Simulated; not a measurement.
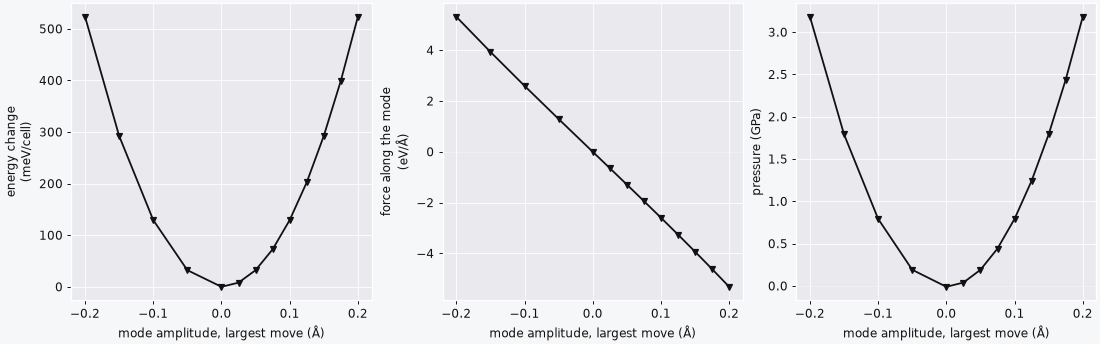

The figure shows the energy change, force along the mode and pressure against mode amplitude for Ga₂O₃, space group R-3c (No. 167).

Starting cell:
```
CELL_PARAMETERS angstrom
2.49230 1.43893 4.48067
-2.49230 1.43893 4.48067
0.00000 -2.87786 4.48067
ATOMIC_POSITIONS crystal
Ga 0.35540 0.35540 0.35540
Ga 0.14460 0.14460 0.14460
Ga 0.64460 0.64460 0.64460
Ga 0.85540 0.85540 0.85540
O 0.55363 0.94637 0.25000
O 0.25000 0.55363 0.94637
O 0.94637 0.25000 0.55363
O 0.44637 0.05363 0.75000
O 0.75000 0.44637 0.05363
O 0.05363 0.75000 0.44637
```

Displacement pattern for amplitude 1 (x, y, z for each atom, in the order of the cell):
| atom | x | y | z |
| --- | --- | --- | --- |
| Ga1 | 0.00 | 0.00 | 1.00 |
| Ga2 | 0.00 | 0.00 | 1.00 |
| Ga3 | 0.00 | 0.00 | −1.00 |
| Ga4 | 0.00 | 0.00 | −1.00 |
| O5 | 0.00 | 0.18 | 0.00 |
| O6 | −0.15 | −0.09 | 0.00 |
| O7 | 0.15 | −0.09 | 0.00 |
| O8 | 0.00 | −0.18 | 0.00 |
| O9 | 0.15 | 0.09 | 0.00 |
| O10 | −0.15 | 0.09 | 0.00 |

How it was computed, with an electronic-structure code: a normal mode of the cell frozen into a crystal at growing amplitude, by plane-wave density functional theory with PAW datasets, free energies less that of the undisturbed cell, pressure positive in compression; scalar-relativistic. Level: r2SCAN, no spin polarisation.

```csv
setting,value
wave cutoff,500 eV
k mesh,6×6×6
occupations,Gaussian
smearing width,0.05 eV
k shift,"(0, 0, 0) (mesh steps)"
start,relaxed
```

The points at mode amplitude −0.15, −0.05, 0.1 and 0.2 follow from computed ones by symmetry.

Q: Is the starting structure at a minimum along this coordinate?

A: Yes: the energy rises on both sides of the starting structure, which is therefore a minimum along this path.

Q: What does the force along the mode do across the range?

A: It falls from 5.3 eV/Å at mode amplitude −0.200 Å to −5.3 eV/Å at 0.200 Å, and changes sign near 0.000 Å.

The computed values:

```tsv
mode amplitude, largest move (Å)	energy change (meV/cell)	force along the mode (eV/Å)	pressure (GPa)
-0.200	523.4	5.3	3.182
-0.150	292.4	3.9	1.792
-0.100	129.3	2.6	0.793
-0.050	32.2	1.3	0.191
0.000	0.0	0.0	-0.010
0.025	8.0	-0.6	0.040
0.050	32.2	-1.3	0.191
0.075	72.6	-1.9	0.442
0.100	129.3	-2.6	0.793
0.125	202.5	-3.3	1.243
0.150	292.4	-3.9	1.792
0.175	399.3	-4.6	2.439
0.200	523.4	-5.3	3.182
```

Timing: 9 of the runs behind this (r2SCAN single point; inputs of 10 atoms) needed 8 to 13 s of wall time each (median 9.7 s), on 2 threads of virtual AMD Turin (Zen 5). Launch command: `dft run input.yaml --threads 2 --pin off --max-ram 5120MiB --backend cpu --events-out ev --progress --plain --runs-dir out`. The hosts were shared with other jobs. The program was a development build.
